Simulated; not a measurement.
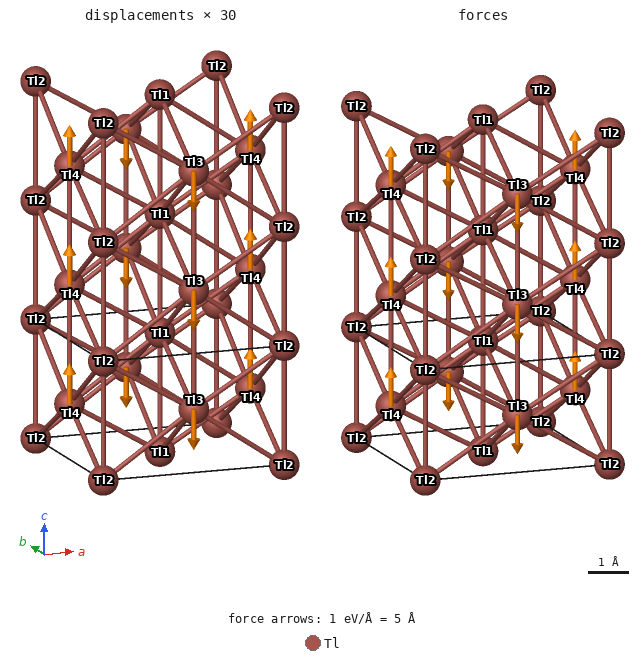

Left: a symmetric starting cell of Tl (made from another compound by putting Tl in place of Sc), with orange arrows for the displacements applied to it (without the part that the change of the cell carries along). Right: the displaced structure with the computed forces. Besides, the cell is strained by −7.2 % along c and +1.8 % across it (volume −3.7 %). A ball-and-stick model of the cell of the calculation, repeated 1 × 1 × 3 with one cell outlined, seen slightly off an axis.

Computed with DFT PBEsol, scalar-relativistic, plane waves, PAW. Set-up: plane-wave cutoff 420 eV; k-point mesh 8 × 8 × 14; occupations gaussian; smearing width 0.1 eV; no spin polarisation.

Question: How do the forces relate to the distortion?

Answer: Atoms are displaced by 0.04 Å relative to the cell: Tl3 0.04 Å along −c. No relaxation follows. The starting cell wasn't computed here and needn't be at equilibrium, so the pressure needn't be due to the change alone. Among the bonded contacts that change: Tl–Tl 3.132 → 2.908 Å, Tl–Tl 2.982 → 2.937 Å, Tl–Tl 2.873 → 2.878 Å. The space group stays P4/nmm (No. 129). The pressure is 53.7 GPa (not all of it need come from the change, since the unchanged cell can be under pressure at this level too). The principal stresses (compression positive) are 59.8 GPa along c and 50.6 GPa across it. The largest forces, 0.21 eV/Å, act on Tl3 and Tl4; on Tl3 it points along −c. The forces point along the displacements, not back (cosine 1.00).

The PBEsol single point behind this (4 atoms in its input) needed 18 s of wall time on one thread (processor not recorded). Launch command: `dft run input.yaml --threads 1 --pin off --max-ram 1331MiB --backend cpu --events-out ev --progress --plain --runs-dir out`. The program was a development build.
